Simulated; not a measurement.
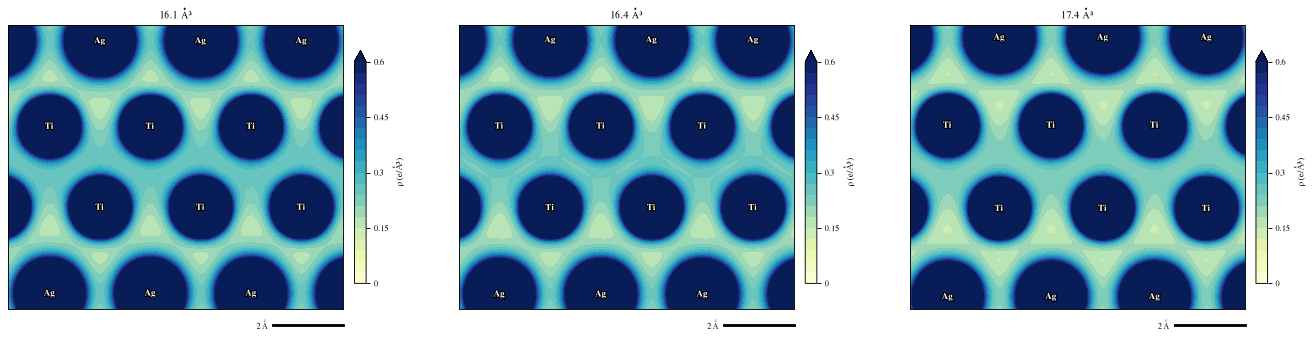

Ti2Ag. The valence pseudo-density of cells scaled evenly to different volumes (given per atom above each panel), on the (111) plane of each (indices in the axes of the cell below), at one length scale and on one colour scale.

A structure from a database of computed crystals, not necessarily the ambient phase.

Level of theory: Kohn-Sham DFT of a periodic cell, PBEsol, built-in PAW.

The density is the valence pseudo-density of a PAW calculation; it isn't the true density close to the nuclei.

The largest cell:

```cif
data_structure
_symmetry_space_group_name_H-M 'P 1'
_symmetry_Int_Tables_number 1
_cell_length_a 4.1929
_cell_length_b 6.3096
_cell_length_c 2.9648
_cell_angle_alpha 103.588
_cell_angle_beta 45.000
_cell_angle_gamma 109.406
_cell_volume 52.31
loop_
_atom_site_label
_atom_site_type_symbol
_atom_site_fract_x
_atom_site_fract_y
_atom_site_fract_z
_atom_site_occupancy
Ag1 Ag 0.00000 0.00000 0.00000 1
Ti1 Ti 0.67151 0.34302 0.00000 1
Ti2 Ti 0.32849 0.65698 0.00000 1
```

| volume (Å³/atom) | Ti–Ti contact in the plane (Å) | ρ at its midpoint (e/Å³) | pressure (GPa) | 
| --- | --- | --- | --- |
| 16.07 | 2.733 | 0.243 | 4.5 | 
| 16.41 | 2.752 | 0.237 | 1.6 | 
| 17.10 | 2.790 | ? | ? | 
| 17.44 | 2.808 | 0.221 | −5.5 | 

> Estimate the missing row, and compare with the calculation.

Over the known rows ln ρ falls by 1.26 per Å of Ti–Ti distance (a least-squares line), which gives 0.226 e/Å³ at 2.790 Å; the calculation gives 0.226 e/Å³. For the pressure, a straight line in volume between the neighbouring rows gives −3.2 GPa; the calculation gives −3.4.

Timing: 4 timed runs behind this (PBEsol single point; inputs of 3 atoms) took 13 to 14 s of wall time each, on one thread of Intel Xeon at 2.3 GHz. Launch command: `dft run input.yaml --threads 1 --pin off --max-ram 3584MiB --backend cpu --events-out ev --progress --plain --runs-dir out`. The hosts were shared, and the program was a development build.
